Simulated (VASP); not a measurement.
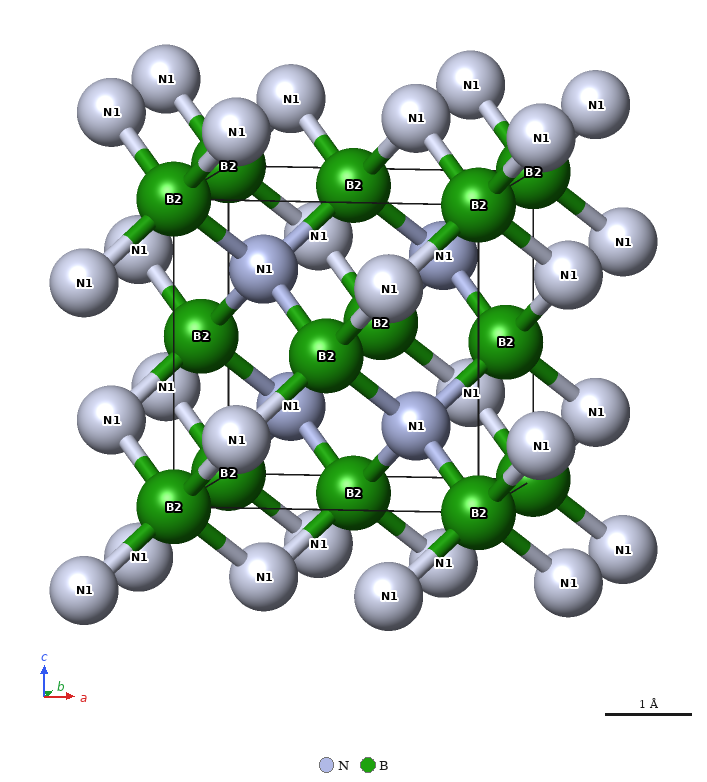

Figure 1. The structure as given in the input (ball-and-stick view of the cell 4 times as large as that of the calculation, set on its symmetry axes, seen slightly off an axis; neighbours outside the cell are drawn fainter; atoms are numbered from 1 in the order of the input).

## What a change does: single-point calculation on BN

System: BN (F-43m, 2 atoms in the cell).
Method of the first run: Kohn-Sham DFT of a periodic cell, PBE, VASP PAW PBE potentials, recommended, no spin polarisation (VASP 6.6.1).

The structure derives from a Materials Project entry. 

## INCAR, the first run
```
PREC = Accurate
ENCUT = 520
EDIFF = 1E-7
ISMEAR = 0
SIGMA = 0.017
LREAL = F
LASPH = T
NELM = 60
ALGO = Normal
ISIF = 2
LWAVE = F
LCHARG = F
GGA = PE
```

## KPOINTS, the first run
```
Automatic mesh
0
Gamma
  13 13 13
```

## POSCAR, the first run
```
BN
1.0
    0.0000000000      1.8130010000      1.8130010000
    1.8130010000      0.0000000000      1.8130010000
    1.8130010000      1.8130010000      0.0000000000
N B
1 1
Direct
    0.2500000000      0.2500000000      0.2500000000
    0.0000000000      0.0000000000      0.0000000000
```

Command:
```bash
cat potpaw_PBE.64/N/POTCAR potpaw_PBE.64/B/POTCAR > POTCAR
mpirun -np 1 vasp_std > vasp.out
```

Hardware: 1 thread of Intel Xeon (Sapphire Rapids), 64 GiB of memory available, shared host.

## OSZICAR and lines of OUTCAR (the first run)
```
N       E                     dE             d eps       ncg     rms          rms(c)
DAV:   1     0.853819010153E+01    0.85382E+01   -0.52624E+03  1384   0.990E+02
DAV:   2    -0.182155196362E+02   -0.26754E+02   -0.25831E+02  1872   0.172E+02
DAV:   3    -0.184018891201E+02   -0.18637E+00   -0.18637E+00  1520   0.180E+01
DAV:   4    -0.184020837038E+02   -0.19458E-03   -0.19458E-03  1968   0.494E-01
DAV:   5    -0.184020837451E+02   -0.41332E-07   -0.41332E-07  1432   0.555E-03    0.665E+00
DAV:   6    -0.175356893594E+02    0.86639E+00   -0.34448E+00  1720   0.136E+01    0.326E+00
DAV:   7    -0.174650633965E+02    0.70626E-01   -0.90581E-02  1760   0.296E+00    0.190E+00
DAV:   8    -0.174507101338E+02    0.14353E-01   -0.41155E-02  1592   0.185E+00    0.188E-01
DAV:   9    -0.174509196232E+02   -0.20949E-03   -0.56893E-04  1416   0.255E-01    0.755E-02
DAV:  10    -0.174509963784E+02   -0.76755E-04   -0.13953E-04  1928   0.120E-01    0.154E-02
DAV:  11    -0.174510011794E+02   -0.48011E-05   -0.79722E-06  1544   0.276E-02    0.689E-03
DAV:  12    -0.174510011725E+02    0.68978E-08   -0.14133E-06  1616   0.981E-03    0.473E-04
DAV:  13    -0.174510011946E+02   -0.22036E-07   -0.28277E-08   672   0.191E-03
   1 F= -.17451001E+02 E0= -.17451001E+02  d E =-.287644E-36
[... from OUTCAR:]
  free energy    TOTEN  =       -17.45100119 eV
  energy without entropy =      -17.45100119  energy(sigma->0) =      -17.45100119
 E-fermi :   7.4362     XC(G=0): -12.7771     alpha+bet :-16.6022
  free  energy   TOTEN  =       -17.4510011946 eV
  energy  without entropy=      -17.4510011946  energy(sigma->0) =      -17.45100119
```

The input of the second run differs as follows (lines with − go, lines with + come):
```diff
-SIGMA = 0.017
+SIGMA = 0.014
-LCHARG = F
+LCHARG = T
+LELF = T
+LVHAR = T
-Automatic mesh
+regular mesh
```

What does this change do to the results?

The energy doesn't change within 0.01 meV per atom. The number of SCF iterations is the same.

## OSZICAR and lines of OUTCAR (the second run)
```
N       E                     dE             d eps       ncg     rms          rms(c)
DAV:   1     0.853819422973E+01    0.85382E+01   -0.52624E+03  1384   0.990E+02
DAV:   2    -0.182155196362E+02   -0.26754E+02   -0.25831E+02  1872   0.172E+02
DAV:   3    -0.184018891201E+02   -0.18637E+00   -0.18637E+00  1520   0.180E+01
DAV:   4    -0.184020837038E+02   -0.19458E-03   -0.19458E-03  1968   0.494E-01
DAV:   5    -0.184020837451E+02   -0.41332E-07   -0.41332E-07  1432   0.555E-03    0.665E+00
DAV:   6    -0.175356893594E+02    0.86639E+00   -0.34448E+00  1720   0.136E+01    0.326E+00
DAV:   7    -0.174650633965E+02    0.70626E-01   -0.90581E-02  1760   0.296E+00    0.190E+00
DAV:   8    -0.174507101338E+02    0.14353E-01   -0.41155E-02  1592   0.185E+00    0.188E-01
DAV:   9    -0.174509196232E+02   -0.20949E-03   -0.56893E-04  1416   0.255E-01    0.755E-02
DAV:  10    -0.174509963784E+02   -0.76755E-04   -0.13953E-04  1928   0.120E-01    0.154E-02
DAV:  11    -0.174510011794E+02   -0.48011E-05   -0.79722E-06  1544   0.276E-02    0.689E-03
DAV:  12    -0.174510011725E+02    0.68978E-08   -0.14133E-06  1616   0.981E-03    0.473E-04
DAV:  13    -0.174510011946E+02   -0.22036E-07   -0.28277E-08   672   0.191E-03
   1 F= -.17451001E+02 E0= -.17451001E+02  d E =-.225418E-51
[... from OUTCAR:]
  free energy    TOTEN  =       -17.45100119 eV
  energy without entropy =      -17.45100119  energy(sigma->0) =      -17.45100119
 E-fermi :   7.4362     XC(G=0): -12.7771     alpha+bet :-16.6022
  free  energy   TOTEN  =       -17.4510011946 eV
  energy  without entropy=      -17.4510011946  energy(sigma->0) =      -17.45100119
```

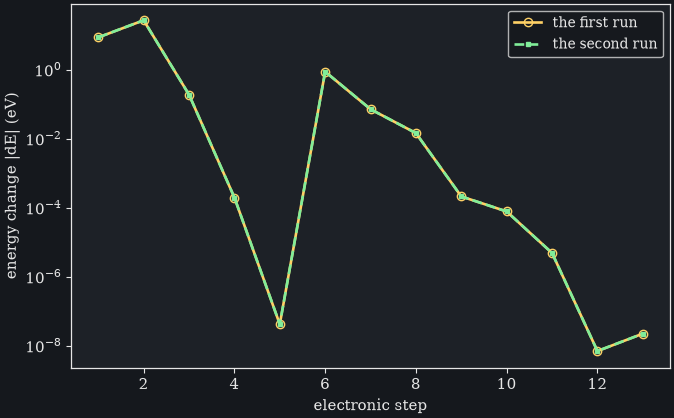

Figure 2. Convergence of the two runs: energy change |dE| against the electronic step. The first run takes 13 steps in all, and the second run takes 13.

## The two runs side by side

| quantity | the first run | the second run |
| --- | --- | --- |
| outcome | converged | converged |
| free energy per atom (eV) | −8.7255 | −8.7255 |
| gap on the mesh (eV) | 4.52 | 4.52 |
| pressure (GPa) | −0.17 | −0.17 |
| largest force (eV/Å) | 0.000 | 0.000 |
| SCF iterations | 13 | 13 |
| irreducible k-points | 84 | 84 |
| plane waves at Γ | 331 | 331 |

Cost: of two timed runs behind this (PBE single point; inputs of 2 atoms), the shorter took 5.1 s of wall time and the longer 5.9 s, on one MPI rank of Intel Xeon 6975P-C (Granite Rapids) or Intel Xeon Platinum 8488C (Sapphire Rapids). The machines were shared with other jobs, which can slow a run.
